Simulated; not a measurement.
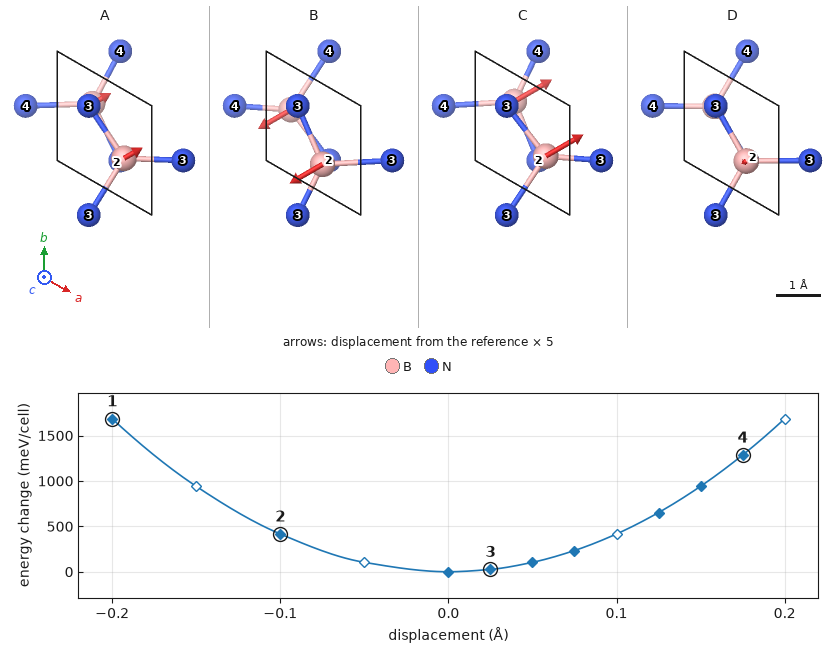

Energy scan for solid BN (P6_3/mmc), in which the whole B sublattice is shifted rigidly, towards the nearest copy of atom 1 (B) at 2.504 Å, all else fixed. The frames are shuffled; the numbered points of the plot belong to them. Hollow markers are points alike by symmetry, not computed again. Style: ball-and-stick. Shown: the cell of the calculation, repeated 1 × 1 × 1 with one cell outlined, along the c axis. Red arrows: displacements from the reference.

All numbers below come from DFT PBE+D3(BJ), scalar-relativistic, plane waves, PAW. Set-up: plane-wave cutoff 420 eV; k-point mesh 12 × 12 × 4; occupations gaussian; smearing width 0.05 eV; no spin polarisation. Energies (free energies at the smearing named) are counted from the cell as listed in its source, which wasn't relaxed.

Q: Which frame belongs to which numbered point?

A: Point 1 is frame C (the displacement −0.20 Å, 1685 meV/cell); 2 is frame A (the displacement −0.10 Å, 416 meV/cell); 3 is frame D (the displacement 0.025 Å, 26 meV/cell); 4 is frame B (the displacement 0.175 Å, 1285 meV/cell). The lowest computed point lies at the displacement 0.00 Å (0 meV/cell). At the ends of the scan the energy is 1685 meV/cell (−0.20 Å) and 1685 meV/cell (0.20 Å). The curvature at zero is about 83 eV/Å² per cell. The well is symmetric. At the highest point the shortest interatomic distance is 1.28 Å, against 1.45 Å in the reference. The distortion takes the space group from P6_3/mmc to Ama2.

Cost: 9 of the runs behind this (PBE+D3(BJ) single point; inputs of 4 atoms) needed 2.4 to 9.8 s of wall time each (median 7.1 s), on one thread of Intel Xeon at 2.7 GHz. Launch command: `dft run input.yaml --threads 1 --pin off --max-ram 2560MiB --backend cpu --events-out ev --progress --plain --runs-dir out`. The hosts were shared, so the times are rough. The program was a development build.
